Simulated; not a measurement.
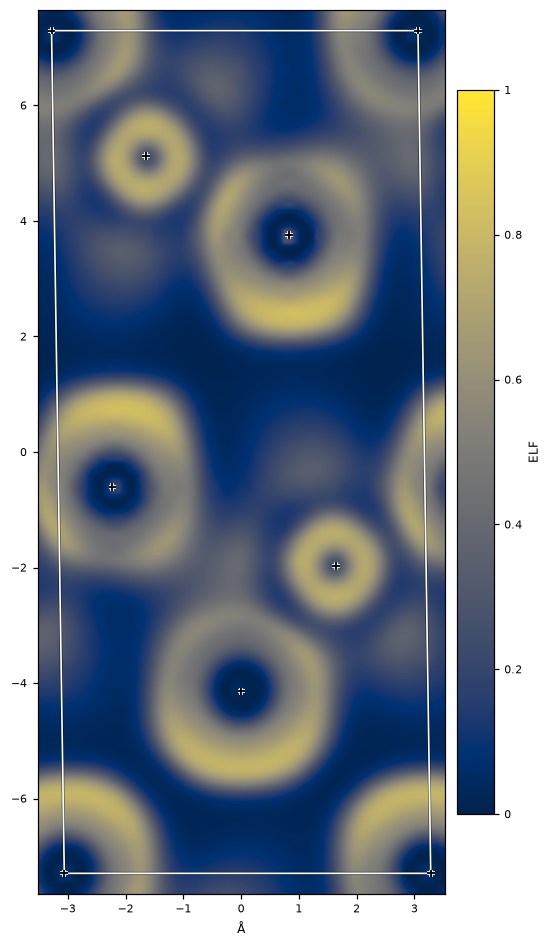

The electron localisation function on a plane through atoms (crosses mark nuclei in the plane).

Level of theory: DFT PBE+D3(BJ), scalar-relativistic, plane waves, PAW.

Candidates:
A. Te2Mo, a = 6.34 Å, b = 3.46 Å, c = 14.59 Å, α = 90.00°, β = 90.87°, γ = 90.00°. Space group P2₁/m; changed on purpose from its base cell (volume × 1.10, shape and atoms relaxed); computed pressure about −2 GPa in this cell; computed without spin polarisation.
B. MgTl, a = 3.62 Å, b = 3.62 Å, c = 3.62 Å, α = 90.00°, β = 90.00°, γ = 90.00°. Space group Pm-3m; computed without spin polarisation.

Which candidate gave the map?

Answer. Candidate A: Te2Mo on the (010) plane of the conventional cell, which holds Te and Mo. Te–Mo (2.72 Å): the ELF is about 0.45 at the midpoint. Te–Mo (2.83 Å): the ELF peaks at about 0.70 between the atoms.

Wall time of the runs: PBE+D3(BJ) cell relaxation (2 atoms), 20 s on one thread; PBE+D3(BJ) fixed-volume relaxation (12 atoms), 5.5 min on 8 threads. They ran on Arm Neoverse V1. Each time covers all that its run computed. The hosts were shared, and the program was a development build.
